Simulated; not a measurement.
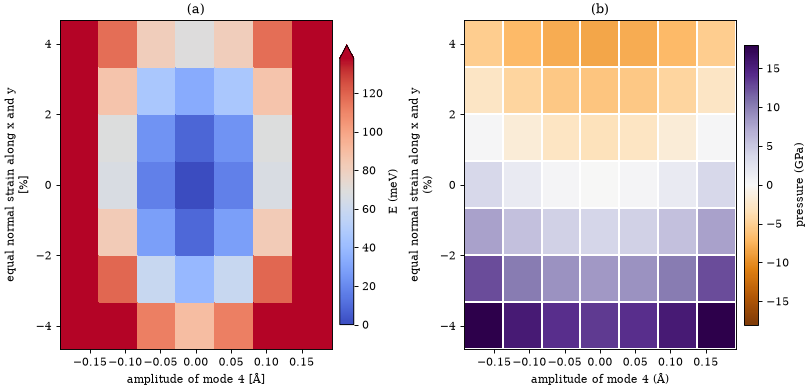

ZnAg (Pm-3m, No. 221; 2 atoms in the cell). The energy is mapped over a normal mode and a strain (zone-centre modes of the 2-atom cell of this scan) (x, y and z along the cube axes). The first coordinate is: amplitude of mode 4 (169 cm⁻¹), largest displacement in the unstrained cell; the second: equal normal strain along x and y. Nothing is relaxed (the pattern is fixed in fractional coordinates). The grid has 7 × 7 points; 28 points were computed and 21 follow by symmetry. Points are written as (first, second). Energies: meV per cell, counted from the lowest grid point. Computed with DFT LDA, scalar-relativistic, plane waves, PAW. Settings: cutoff 520 eV, k-mesh 14×14×14, gaussian smearing 0.15 eV, no spin polarisation.

Panel (a) is the energy; panel (b) is the computed pressure, in GPa.

Drawn: one coloured cell a grid point, one colour for all values above the top of the scale.

Question: How does the pressure vary over the map, and what is it at the lowest grid point?

Answer: It runs from −8.3 GPa at (0.000 Å, 4.00 %) to 18.0 GPa at (−0.165 Å, −4.00 %). At the lowest grid point, (0.000 Å, 0.00 %), it is 0.0 GPa.

The run behind this (2 atoms in its input) took 13 min (wall time) on one thread of Arm Neoverse V1. Launch command: `dft run input.yaml --threads 1 --pin off --max-ram 2048MiB --backend cpu --events-out ev --progress --plain --runs-dir out`. The host was shared, so the time is rough. The program was a development build.
